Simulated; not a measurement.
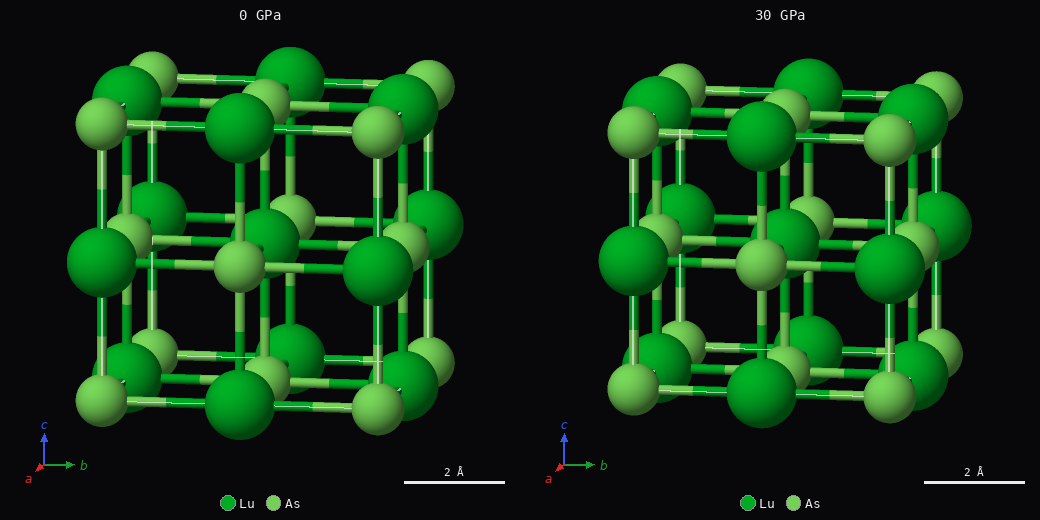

LuAs, rock salt (NaCl type), space group Fm-3m (No. 225), relaxed (cell and atoms) under a series of hydrostatic pressures; the conventional cell is drawn at the lowest and the highest, to one scale (sticks follow a distance rule). The start was a structure listed in the Materials Project.

Alike in all runs: unnamed code; functional PBEsol; potentials built-in PAW; cutoff 420 eV; k mesh 8 × 8 × 8 on the run's cell of 2 atoms; occupations fermi-dirac, width 0.05 eV; no spin polarisation; no spin-orbit coupling.

```tsv
pressure (GPa)	volume (Å³/atom)	a (Å)
0.0	22.082	5.611
2.0	21.592	5.569
5.0	20.961	5.514
10.0	20.056	5.434
20.0	?	?
30.0	17.612	5.204
```

Q: What equation of state do the given rows imply, and what volume does it predict for the missing row?

A: The fit gives V0 = 22.08 Å³/atom, B0 = 86 GPa and B0′ = 3.8, which puts the volume at 20.0 GPa at 18.66 Å³/atom. The run gave volume 18.653 Å³/atom; a 5.304 Å.

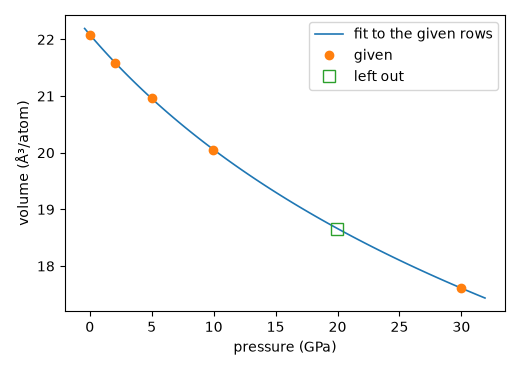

Volume against pressure, with the fit. The structure was kept in its own symmetry, so a change to another phase within this range wouldn't be seen.

Caveat: the plane-wave basis is chosen anew once the cell has moved, so the energies of steps on either side of that aren't comparable.

Cost: 6 timed runs behind this (PBEsol cell relaxation; inputs of 2 atoms) took 7 to 9.9 s of wall time each (median 8.4 s), on 2 threads of Arm Neoverse V1. Launch command: `dft run input.yaml --threads 2 --pin off --max-ram 5632MiB --backend cpu --events-out ev --progress --plain --runs-dir out`. The hosts were shared, and the program was a development build.
